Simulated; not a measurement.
System: a slab cut from Cu (slab content Cu₁₉), space group Fm-3m (No. 225).

Starting cell:
```
CELL_PARAMETERS angstrom
0.00000 1.78170 1.78170
1.78170 0.00000 1.78170
1.78170 1.78170 0.00000
ATOMIC_POSITIONS crystal
Cu 0.00000 0.00000 0.00000
```

Computed with an electronic-structure code: spacing and rumpling of the atomic planes of a slab cut from the relaxed bulk cell along the Miller plane (conventional indices), bottom to top, after all atoms relax, plane waves with PAW datasets, Γ-centred k mesh. Level: PBEsol, no spin polarisation.

```
                               setting             value
space group in which the indices count               225
                        Miller index h                 2
                        Miller index k                 2
                        Miller index l                 1
                             top plane                Cu
                          bottom plane                Cu
                                planes                19
                          surface cell            (1, 1)
                 slab thickness as cut           10.69 Å
                                vacuum              15 Å
                          surface area          19.05 Å²
                             surface a            2.52 Å
                             surface b           7.559 Å
                         surface angle              90 °
                            slab atoms                19
                           wave cutoff            420 eV
                                k mesh            14×5×1
                           occupations          Gaussian
                        smearing width            0.1 eV
                              boundary  dipole corrected
```

What does the calculation give for the spacing change of each pair of planes? The cases: 1–2; 2–3; 3–4; 4–5; 5–6; 6–7; 7–8; 8–9; 9–10; 10–11; 11–12; 12–13; 13–14; 14–15; 15–16; 16–17; 17–18; 18–19.

The least value, −0.083 Å, is that of 1–2 and 18–19, and the largest, 0.066 Å, that of 4–5 and 15–16.

```json
{"pair of planes": "1–2", "spacing change (Å)": "-0.083", "spacing to next (Å)": "0.511"}
{"pair of planes": "2–3", "spacing change (Å)": "-0.047", "spacing to next (Å)": "0.546"}
{"pair of planes": "3–4", "spacing change (Å)": "-0.025", "spacing to next (Å)": "0.569"}
{"pair of planes": "4–5", "spacing change (Å)": "0.066", "spacing to next (Å)": "0.660"}
{"pair of planes": "5–6", "spacing change (Å)": "-0.036", "spacing to next (Å)": "0.558"}
{"pair of planes": "6–7", "spacing change (Å)": "-0.003", "spacing to next (Å)": "0.591"}
{"pair of planes": "7–8", "spacing change (Å)": "0.008", "spacing to next (Å)": "0.602"}
{"pair of planes": "8–9", "spacing change (Å)": "-0.014", "spacing to next (Å)": "0.580"}
{"pair of planes": "9–10", "spacing change (Å)": "0.002", "spacing to next (Å)": "0.596"}
{"pair of planes": "10–11", "spacing change (Å)": "0.002", "spacing to next (Å)": "0.596"}
{"pair of planes": "11–12", "spacing change (Å)": "-0.014", "spacing to next (Å)": "0.580"}
{"pair of planes": "12–13", "spacing change (Å)": "0.008", "spacing to next (Å)": "0.602"}
{"pair of planes": "13–14", "spacing change (Å)": "-0.003", "spacing to next (Å)": "0.591"}
{"pair of planes": "14–15", "spacing change (Å)": "-0.036", "spacing to next (Å)": "0.558"}
{"pair of planes": "15–16", "spacing change (Å)": "0.066", "spacing to next (Å)": "0.660"}
{"pair of planes": "16–17", "spacing change (Å)": "-0.025", "spacing to next (Å)": "0.569"}
{"pair of planes": "17–18", "spacing change (Å)": "-0.047", "spacing to next (Å)": "0.546"}
{"pair of planes": "18–19", "spacing change (Å)": "-0.083", "spacing to next (Å)": "0.511"}
```

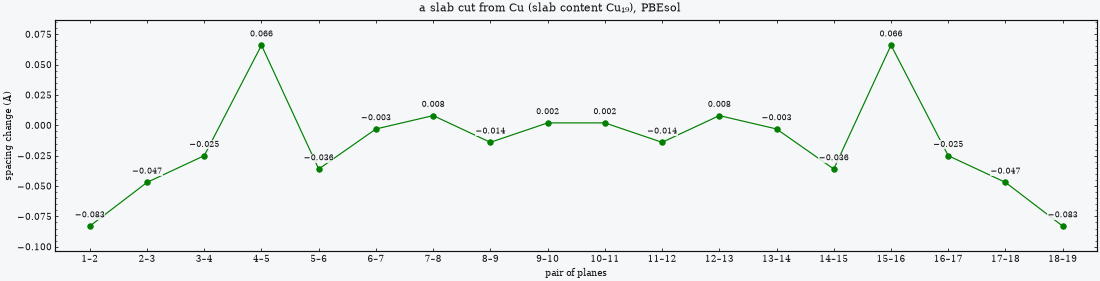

Limits of the calculation: coarse k mesh; k mesh lowers the symmetry; xc potential rough in thin density.

Wall-clock times: PBEsol cell relaxation, 2.3 s; PBEsol single point (2 runs), 3.6 to 71 s each; PBEsol relaxation (19 atoms), 5.8 min. They ran on 4 threads of Intel Xeon 6975P-C (Granite Rapids). Launch command: `dft run input.yaml --threads 4 --pin off --max-ram 10240MiB --backend cpu --events-out ev --progress --plain --runs-dir out`. Each time covers all that its run computed. The hosts were shared, and the program was a development build.
